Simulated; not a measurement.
Al₇As₈: geometry relaxation (part 1 of 2)

System: Al₇As₈ (defect cell, 15 atoms in the cell).
Method: DFT PBE, scalar-relativistic, plane waves, PAW, spin-polarised.

The structure derives from a Materials Project entry. It belongs to a series of runs on one base structure; here: Al vacancy (site a), charge +0, atoms relaxed at the host's cell, started again with a moment of 3 μB.

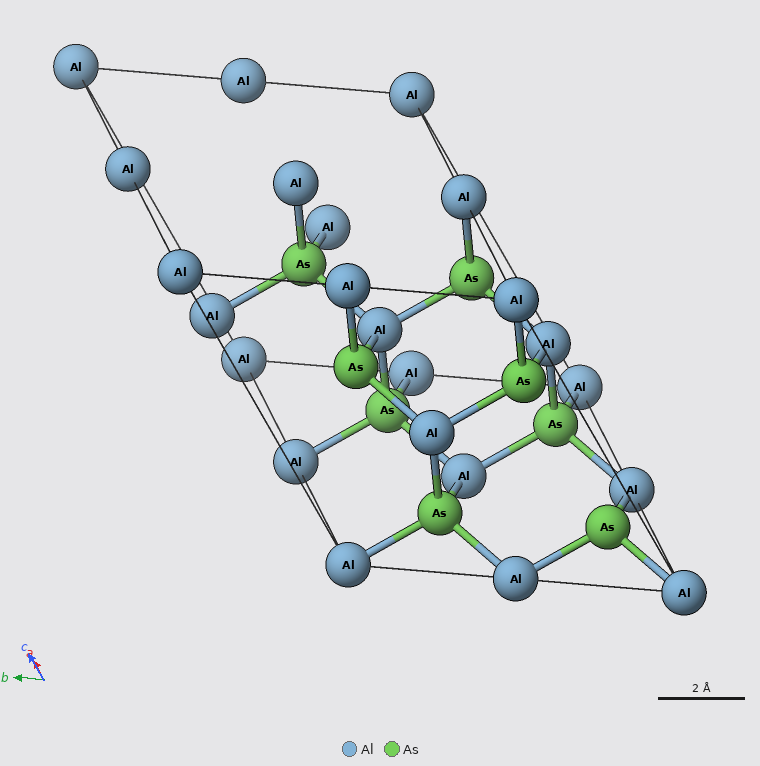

**Figure 1.** The input geometry (ball-and-stick view of the cell of the calculation, seen at an oblique angle).

**Summary**

```json
{"quantity": "outcome", "value": "converged"}
{"quantity": "electrons treated", "value": "141"}
{"quantity": "free energy", "value": "−42615.1969 eV"}
{"quantity": "Fermi energy", "value": "5.707 eV"}
{"quantity": "gap on the k-point mesh", "value": "none (metallic)"}
{"quantity": "net moment of the cell", "value": "1.25 μB"}
{"quantity": "integrated absolute moment", "value": "1.28 μB"}
{"quantity": "final volume", "value": "375.85 Å³"}
{"quantity": "largest force (length of the vector) at the end", "value": "0.037 eV/Å"}
{"quantity": "hardware", "value": "4 threads of AMD EPYC (Zen 4), 16 GiB of memory available, shared host"}
{"quantity": "wall time", "value": "5.5 s (CPU time 20 s)"}
{"quantity": "peak memory", "value": "1 GiB"}
```

**The input**
```yaml
crystal:
  lattice:
    - [0.0, 5.727912321, -5.727912321]
    - [5.727912321, 5.727912321, 0.0]
    - [5.727912321, 0.0, -5.727912321]
  atoms:
    - { symbol: Al, position: [-0.0007266803, 0.5007266803, 0.4992733197] }
    - { symbol: Al, position: [0.5007266803, -0.0007266803, 0.4992733197] }
    - { symbol: Al, position: [0.5007266803, 0.5007266803, 0.4992733197] }
    - { symbol: Al, position: [-0.0007266803, -0.0007266803, 1.0007266803] }
    - { symbol: Al, position: [-0.0007266803, 0.5007266803, 1.0007266803] }
    - { symbol: Al, position: [0.5007266803, -0.0007266803, 1.0007266803] }
    - { symbol: Al, position: [0.5, 0.5, 1.0] }
    - { symbol: As, position: [0.1251096299, 0.1251096299, 0.1246711102], spin: 0.75 }
    - { symbol: As, position: [0.125153893, 0.6249487023, 0.1249487023] }
    - { symbol: As, position: [0.6249487023, 0.125153893, 0.1249487023] }
    - { symbol: As, position: [0.6249487023, 0.6249487023, 0.1249487023] }
    - { symbol: As, position: [0.1251096299, 0.1251096299, 0.6251096299], spin: 0.75 }
    - { symbol: As, position: [0.1251096299, 0.6246711102, 0.6251096299], spin: 0.75 }
    - { symbol: As, position: [0.6246711102, 0.1251096299, 0.6251096299], spin: 0.75 }
    - { symbol: As, position: [0.6249487023, 0.6249487023, 0.625153893] }
  host:
    lattice:
      - [0.0, 2.8639561605, 2.8639561605]
      - [2.8639561605, 0.0, 2.8639561605]
      - [2.8639561605, 2.8639561605, 0.0]
    atoms:
      - { symbol: Al, position: [0.0, 0.0, 0.0] }
      - { symbol: As, position: [0.75, 0.75, 0.75] }
basis:
  ecutwfc: 420
  xc_grid: 2
kpoints:
  mp_grid: { grid: [2, 2, 2], shift: [0.0, 0.0, 0.0] }
hamiltonian:
  xc: pbe
scf:
  occupations: { method: gaussian, width: 0.01 }
output:
  forces: true
  stress: false
  eigenvalues: true
  populations: true
  charged_corrections:
    defect_position: [0.0, 0.0, 0.5]
    epsilon: [[11.5641, 0.0, 0.0], [0.0, 11.5641, 0.0], [0.0, 0.0, 11.5641]]
  write_density: true
  write_potential: true
  elf: true
  volumetric_format: npy
magnetization:
  spin_polarized: true
relax:
  adjacent_minimum: "off"
  f_tol: 0.025
  max_steps: 45
```

Launch command:
```bash
dft run input.yaml --threads 4 --pin off --max-ram 8192MiB --backend cpu --events-out ev --progress --plain --runs-dir out
```

**What the program printed**
```
Engine: dft, x86_64-unknown-linux-gnu
Pseudopotentials: kind: paw
Pseudopotential: Al, paw, valence charge 3, recommended cutoff 420 eV (normal), Al.paw
Pseudopotential: As, paw, valence charge 15, recommended cutoff 420 eV (normal), As.paw
Functional definition: PBE
  parameter kappa = 0.804
  parameter beta = 0.06672455060314922
  exchange = pbe_x(kappa = kappa, mu = beta*pi^2/3)
  correlation = pbe_c(beta = beta)
Crystal: 15 atoms, lattice volume = 375.854 Å³
Basis set: ecut = 420 eV, 7391 PW (Γ), exchange–correlation on 120×120×120 points (8 copies of the dense FFT grid, shifted against one another)
Bands: 87, of which v1, the nominal top of the filled ones, is band 71 counted from 1 (70 counted from 0)
Symmetry: 24 space group operations
Space group: F-43m (ITA 216), of the structure as read, at distance tolerance 7.2e-5 Å
Magnetic group: BNS 216.74 (UNI 1576), of the structure as read, at distance tolerance 7.2e-5 Å
k-points: 3 of 8
Non-local potential: Al, projectors of the file, l = 0: 2, l = 1: 2, l = 2: 1
Non-local potential: As, projectors of the file, l = 0: 2, l = 1: 2, l = 2: 3, l = 3: 1
PAW form: soft (Blöchl's): semilocal exchange-correlation on the pseudo side does not see the compensation charge
PAW one-centre angular grid: Al, 110 points (default); XC on 64 Gauss nodes
PAW one-centre angular grid: As, 590 points (default); XC on 64 Gauss nodes
Initial density: superposition of atomic densities (chi_scale 0.1, normalization cell)
Starting moments: Σ|m| = 3 μB on 4 of 15 sites
Initial wavefunctions: pseudopotential atomic-orbital guess
Functional: x = pbe(κ = 0.804, μ = 0.2195149727645171), c = pbe(β = 0.06672455060314922)
SCF iter   1: F=—  HF=-42616.115628 eV  |F-HF|=—  |Δ(HF+E_count)|=         —  Δρ=3.31e-2 (↑3.30e-2 ↓3.31e-2)  dr2=5.87e0  dr2_m=2.72e0  M=1.250 μB ∫|m|=1.278 μB  β_m=0.30  ethr=3.10e-3  ⟨swp⟩=6.3  Hψ=2032  notcnv=0  defer=1
preconditioner: auto → Kerker (q_TF=auto, 2.317 Å⁻¹)  [metal: Δε(μ)=0.000 eV  Ē_g=8.404 eV  σ=0.010 eV  W_gap=0.00  n_scr=64 (ndim 8)  ℏωp=15.0 eV  f_vac=0.000  D(μ)=56.42/eV (n_scr^D=892)]
spin=Collinear: Kerker preconditioning applied to the charge; magnetization (m = ρ↑ − ρ↓) channel mixes plain (no charge-response kernel on spin).
SCF iter   2: F=—  HF=-42615.801617 eV  |F-HF|=—  |Δ(HF+E_count)|=   3.14e-1  Δρ=2.40e-2 (↑2.40e-2 ↓2.40e-2)  dr2=3.62e0  dr2_m=1.34e0  M=1.250 μB ∫|m|=1.278 μB  β_m=0.30  ethr=3.10e-3  ⟨swp⟩=1.0  Hψ=606  notcnv=0  defer=2
SCF iter   3: F=—  HF=-42615.040793 eV  |F-HF|=—  |Δ(HF+E_count)|=   7.61e-1  Δρ=1.45e-2 (↑1.38e-2 ↓1.45e-2)  dr2=1.18e-1  dr2_m=6.64e-1  M=1.250 μB ∫|m|=1.275 μB  β_m=0.30  ethr=2.57e-3  ⟨swp⟩=2.3  Hψ=694  notcnv=0  defer=8
SCF iter   4: F=—  HF=-42615.096072 eV  |F-HF|=—  |Δ(HF+E_count)|=   5.53e-2  Δρ=1.03e-2 (↑9.71e-3 ↓1.03e-2)  dr2=7.45e-2  dr2_m=3.29e-1  M=1.250 μB ∫|m|=1.278 μB  β_m=0.30  ethr=8.39e-5  ⟨swp⟩=3.0  Hψ=772  notcnv=0  defer=56
SCF iter   5: F=—  HF=-42615.172337 eV  |F-HF|=—  |Δ(HF+E_count)|=   7.63e-2  Δρ=6.95e-3 (↑6.89e-3 ↓6.95e-3)  dr2=1.11e-2  dr2_m=1.63e-1  M=1.250 μB ∫|m|=1.280 μB  β_m=0.30  ethr=5.29e-5  ⟨swp⟩=2.7  Hψ=827  notcnv=0  defer=56
SCF iter   6: F=—  HF=-42615.181323 eV  |F-HF|=—  |Δ(HF+E_count)|=   8.99e-3  Δρ=4.95e-3 (↑4.95e-3 ↓4.78e-3)  dr2=3.70e-3  dr2_m=8.07e-2  M=1.250 μB ∫|m|=1.283 μB  β_m=0.30  ethr=7.84e-6  ⟨swp⟩=2.2  Hψ=914  notcnv=0  defer=56
Mixer restart at iter 6: flushing history
spin-set hold released at iteration 6 (site moments contracting): the magnetisation degrees of freedom join the quasi-Newton model from the next iteration; the mixer history was flushed
SCF iter   7: F=—  HF=-42615.188069 eV  |F-HF|=—  |Δ(HF+E_count)|=   6.75e-3  Δρ=3.48e-3 (↑3.48e-3 ↓3.38e-3)  dr2=2.60e-3  dr2_m=4.01e-2  M=1.250 μB ∫|m|=1.285 μB  β_m=0.65  ethr=2.62e-6  ⟨swp⟩=3.0  Hψ=861  notcnv=0  defer=56
SCF iter   8: F=—  HF=-42615.196497 eV  |F-HF|=—  |Δ(HF+E_count)|=   8.43e-3  Δρ=1.30e-4 (↑1.27e-4 ↓1.30e-4)  dr2=5.13e-4  dr2_m=1.86e-5  M=1.250 μB ∫|m|=1.292 μB  β_m=0.63  ethr=1.84e-6  ⟨swp⟩=2.0  Hψ=932  notcnv=0  defer=56
SCF iter   9: F=—  HF=-42615.196716 eV  |F-HF|=—  |Δ(HF+E_count)|=   2.19e-4  Δρ=8.94e-5 (↑8.94e-5 ↓8.89e-5)  dr2=3.24e-4  dr2_m=6.74e-6  M=1.250 μB ∫|m|=1.293 μB  β_m=0.81  ethr=3.64e-7  ⟨swp⟩=2.2  Hψ=719  notcnv=0  defer=56
SCF iter  10: F=—  HF=-42615.196836 eV  |F-HF|=—  |Δ(HF+E_count)|=   1.21e-4  Δρ=5.05e-5 (↑5.05e-5 ↓5.04e-5)  dr2=1.28e-4  dr2_m=1.06e-6  M=1.250 μB ∫|m|=1.293 μB  β_m=0.91  ethr=2.30e-7  ⟨swp⟩=3.0  Hψ=811  notcnv=0  defer=56
SCF iter  11: F=-42615.196880 eV  HF=-42615.196884 eV  |F-HF|=3.91e-6  |Δ(HF+E_count)|=   4.80e-5  Δρ=1.30e-5 (↑1.27e-5 ↓1.30e-5)  dr2=1.35e-5  dr2_m=2.92e-8  M=1.250 μB ∫|m|=1.293 μB  ethr=1.11e-8  ⟨swp⟩=15.0  Hψ=3965  notcnv=0
SCF 1 converged in 11 iterations: F = -42615.196880 eV  dr2 = 1.35e-5
  greatest PAW one-centre occupation: 0.999 electrons in one spin orbital (limit 2), on the As atom at site 7 (counted from 0), in its partial waves of l = 2
relax step   1: F+E_penalty+E_count = -42615.19688041 eV  Δ(F+E_penalty+E_count) = +0.000e0 eV  max|allowed force component| = 2.146e-2 eV/Å  Δτ_max = 0.0000 Å  (11 SCF iters, dr2 threshold 1.56e-5 eV, accepted)
Initial density: handed on by an earlier stage of this run
Starting moments: Σ|m| = 3 μB on 4 of 15 sites; this step starts from the density that it was given
Initial wavefunctions: those handed on with the density
iter 1 solved again at ethr=9.57e-9 eV; its pass at ethr=3.10e-3 eV (dr2=1.35e-5 eV) is discarded
SCF iter   1: F=—  HF=-42615.196884 eV  |F-HF|=—  |Δ(HF+E_count)|=         —  Δρ=1.31e-5 (↑1.27e-5 ↓1.31e-5)  dr2=1.35e-5  dr2_m=2.92e-8  M=1.250 μB ∫|m|=1.293 μB  β_m=0.30  ethr=9.57e-9  ⟨swp⟩=1.0  Hψ=1260  notcnv=0
preconditioner: auto → Kerker (q_TF=auto, 2.317 Å⁻¹)  [metal: Δε(μ)=0.000 eV  Ē_g=8.206 eV  σ=0.010 eV  W_gap=0.00  n_scr=64 (ndim 8)  ℏωp=15.0 eV  f_vac=0.012  D(μ)=56.42/eV (n_scr^D=892)]
spin=Collinear: Kerker preconditioning applied to the charge; magnetization (m = ρ↑ − ρ↓) channel mixes plain (no charge-response kernel on spin).
SCF iter   2: F=—  HF=-42615.196885 eV  |F-HF|=—  |Δ(HF+E_count)|=   3.40e-7  Δρ=1.16e-5 (↑1.13e-5 ↓1.16e-5)  dr2=1.11e-5  dr2_m=1.48e-8  M=1.250 μB ∫|m|=1.293 μB  β_m=0.65  ethr=9.57e-9  ⟨swp⟩=1.0  Hψ=466  notcnv=0
SCF iter   3: F=—  HF=-42615.196886 eV  |F-HF|=—  |Δ(HF+E_count)|=   1.25e-6  Δρ=3.35e-6 (↑3.35e-6 ↓2.74e-6)  dr2=6.40e-7  dr2_m=6.26e-9  M=1.250 μB ∫|m|=1.293 μB  β_m=0.60  ethr=7.88e-9  ⟨swp⟩=2.0  Hψ=617  notcnv=0
iter 4 did not close the SCF: its close was put off for a magnetic moment that had not settled (scf_convergence_deferred on its scf_iter line)
SCF iter   4: F=-42615.196886 eV  HF=-42615.196886 eV  |F-HF|=1.08e-8  |Δ(HF+E_count)|=   1.57e-7  Δρ=1.82e-6 (↑1.82e-6 ↓1.66e-6)  dr2=7.58e-8  dr2_m=4.75e-9  M=1.250 μB ∫|m|=1.294 μB  β_m=0.80  ethr=7.09e-11  ⟨swp⟩=7.7  Hψ=3167  notcnv=0
SCF iter   5: F=-42615.196886 eV  HF=-42615.196886 eV  |F-HF|=2.60e-9  |Δ(HF+E_count)|=   2.23e-8  Δρ=7.30e-7 (↑7.30e-7 ↓7.18e-7)  dr2=2.81e-8  dr2_m=4.62e-11  M=1.250 μB ∫|m|=1.294 μB  ethr=5.38e-11  ⟨swp⟩=5.0  Hψ=2536  notcnv=0
SCF 2 converged in 5 iterations: F = -42615.196886 eV  dr2 = 2.81e-8
  greatest PAW one-centre occupation: 0.999 electrons in one spin orbital (limit 2), on the As atom at site 12 (counted from 0), in its partial waves of l = 2
relax step   2: F+E_penalty+E_count = -42615.19688577 eV  Δ(F+E_penalty+E_count) = -5.367e-6 eV  max|allowed force component| = 2.131e-2 eV/Å  Δτ_max = 0.0000 Å  (5 SCF iters, accepted)
```

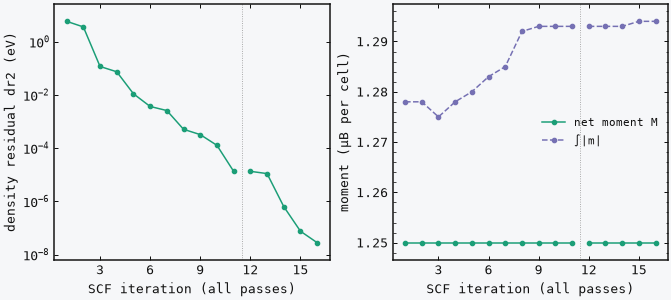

**Figure 2.** Convergence of the self-consistent field: density residual dr2 and magnetic moment against the SCF iteration. The dotted lines part the SCF passes of the relaxation: geometry steps, rejected trials and re-solves on a re-selected basis. The passes take 11 and 5 iterations. The net moment stays at 1.2 μB per cell.

```
SCF converged after 5 iterations
Magnetization: 1.2500 μB (71.1250 up, 69.8750 down)
Absolute magnetization: 1.2840 μB (∫|ρ↑−ρ↓|, with the PAW one-centre terms)
Spin contamination: 0.0108 ħ² per cell (⟨S²⟩ above its minimum at these occupations)
Per-site moments (μB) at R_I (Å): [(0.003293475289401551, 1.0212691272559313), (0.0032934752894016785, 1.0212691272559313), (0.003293475289401595, 1.0212691272559313), (0.003293475289401604, 1.0212691272559309), (0.0032934752894015723, 1.0212691272559309), (0.003293475289401643, 1.0212691272559313), (0.0008721430733344807, 1.022686887025323), (0.14691881702042123, 1.024796739440483), (-2.6587582094870936e-5, 1.0212691272559309), (-2.6587582094856008e-5, 1.0212691272559309), (-2.6587582095011737e-5, 1.0212691272559309), (0.1469188170204211, 1.0247967394404836), (0.14691881702042084, 1.0247967394404824), (0.14691881702042053, 1.0247967394404824), (-2.6587582094921955e-5, 1.0212691272559313)]
Free energy (F): -42615.196886 eV
Harris-Foulkes:  -42615.196886 eV  (|F-HF|=2.60e-9)
Internal energy: -42615.194065 eV  (E = F + TS)
E sigma→0 (E₀):  -42615.195475 eV
Entropy (-TS):   -0.002821 eV (-0.188 meV/atom)
Fermi energy:    5.707320 eV
--- Per-component energies (eV) ---
  E_band       = -2269.536347
  E_kinetic    = 978.808066
  E_local      = -17237.788961  (includes V_loc(G=0)·N_el)
  E_nonlocal   = -5291.899590
  E_hartree    = 9141.669018
  E_xc         = -905.749108
  E_vxc        = -828.607461  (∫ρ·V_xc dr)
  E_paw        = -17955.368159  (= ΣΔE_a)
  E_vpaw       = 1826.606919  (= ΣTr[D̂ρ^β])
  E_aug_tail   = 0.000055  (compensation charges beyond the density's cutoff)
  E_ewald      = -11344.865387
  E_smearing   = -0.002821  (= −TS)
  E_closure    = -0.000000  (closes the sum)
  Σ components = -42615.196886   (vs F -42615.196886, Δ=0.00e0)
--- Forces (eV/Å), atoms counted from 1 ---
  atom   1  Al     0.00000000     0.00000000    -0.00502371
  atom   2  Al     0.00502371     0.00000000    -0.00000000
  atom   3  Al     0.00000000    -0.00502371     0.00000000
  atom   4  Al     0.00000000     0.00502371     0.00000000
  atom   5  Al    -0.00502371     0.00000000    -0.00000000
  atom   6  Al     0.00000000     0.00000000     0.00502371
  atom   7  Al     0.00000000     0.00000000     0.00000000
  atom   8  As    -0.02131357     0.02131357     0.02131357
  atom   9  As     0.00653262    -0.00653262     0.00653262
  atom  10  As    -0.00653262    -0.00653262    -0.00653262
  atom  11  As     0.00653262     0.00653262    -0.00653262
  atom  12  As     0.02131357     0.02131357    -0.02131357
  atom  13  As    -0.02131357    -0.02131357    -0.02131357
  atom  14  As     0.02131357    -0.02131357     0.02131357
  atom  15  As    -0.00653262     0.00653262     0.00653262
  max |Σ_I F_I| component: 4.44e-16 eV/Å
--- Band table (eV; the first three rows and the last of 6) ---
```
